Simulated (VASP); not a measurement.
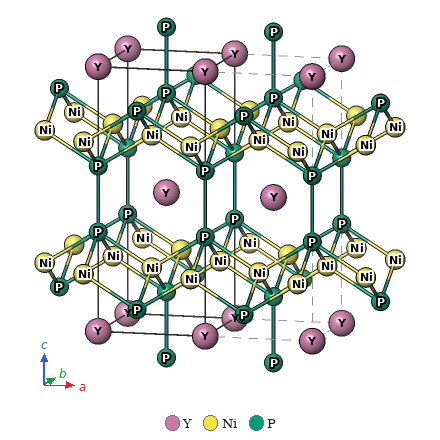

System YNi₂P₂ (space group I4/mmm, No. 139); source of the atomic positions: an entry of the Crystallography Open Database, as set up for an electronic-structure calculation.

Bonds are taken as Ni–P below 2.5 Å and P–P below 2.6 Å; Y is left out of the net, as the electropositive filling of the structure. Atoms with one bond or none are removed and atoms with two bonds are replaced by edges, until no such atom is left.

Q: What kind of net remains, and which atoms are its nodes?

A: A binodal (4,5)-connected, three-periodic net: Ni is a 4-connected node; P is a 5-connected node, in the ratio 1:1.

Q: Name the underlying net.

A: It is the tcs net, known from the Cr-Si framework of the ThCr2Si2 type with its Si-Si bonds.

Q: Is the net interpenetrated?

A: It is a single net, without interpenetration.

Q: Give the point symbol of each node (shortest cycle at each angle).

A: Ni: 4^4.6^2; P: 4^4.6^6.

Q: How many nodes does the smallest cycle have?

A: Four.

The simplified net, drawn on the atoms' positions. Nodes are coloured by element. Short stubs are edges that leave the cut-out.

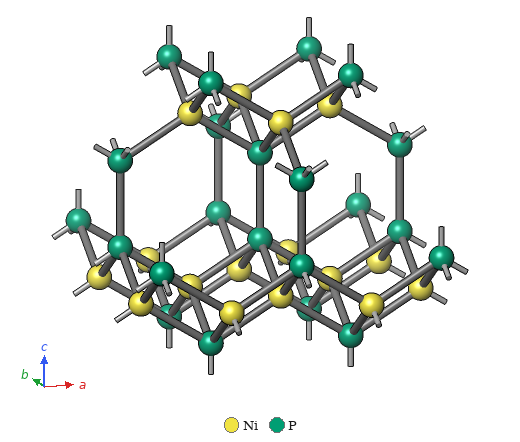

Time and hardware: the PBE single point behind this (5 atoms in its input) needed 15 min of wall time on one MPI rank of Intel Xeon Platinum 8488C (Sapphire Rapids). Command: `mpirun -np 1 vasp_std > vasp.out`. The host was shared with other jobs, which can slow a run.
